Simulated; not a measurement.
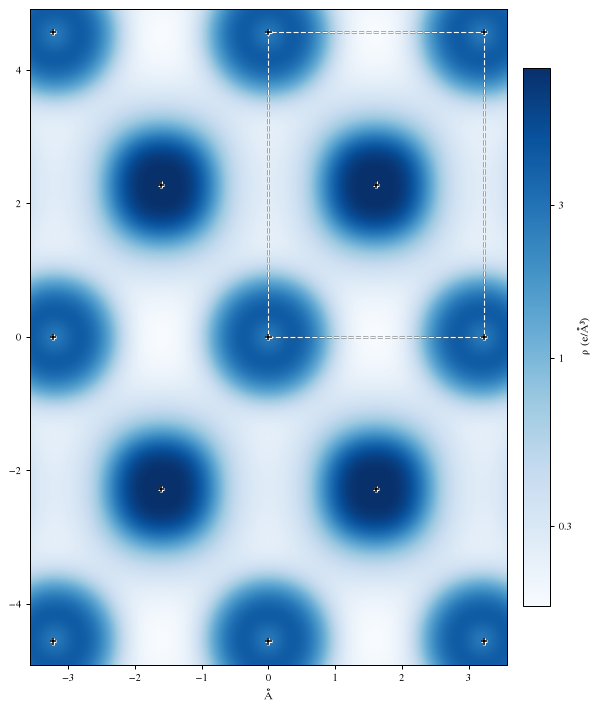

The valence electron density on a plane through atoms (crosses mark nuclei in the plane).

Method: DFT LDA, scalar-relativistic, plane waves, PAW.

Candidates:
A. ZrOs, a = 3.23 Å, b = 3.23 Å, c = 3.23 Å, α = 90.00°, β = 90.00°, γ = 90.00°. Space group Pm-3m; computed without spin polarisation.
B. B$_{2}$W, a = 2.99 Å, b = 2.99 Å, c = 3.31 Å, α = 90.00°, β = 90.00°, γ = 120.00°. Space group P6/mmm.

### Which system is this?

Candidate A: ZrOs on the (101) plane of the conventional cell, which holds Zr and Os. Zr–Os (2.79 Å): ρ is about 0.35 e/Å³ halfway.

Of two timed runs behind this (LDA cell relaxation), the shorter took 34 s of wall time and the longer 43 s, on one thread of Arm Neoverse N1 or Arm Neoverse V2. Shared hosts; development build.
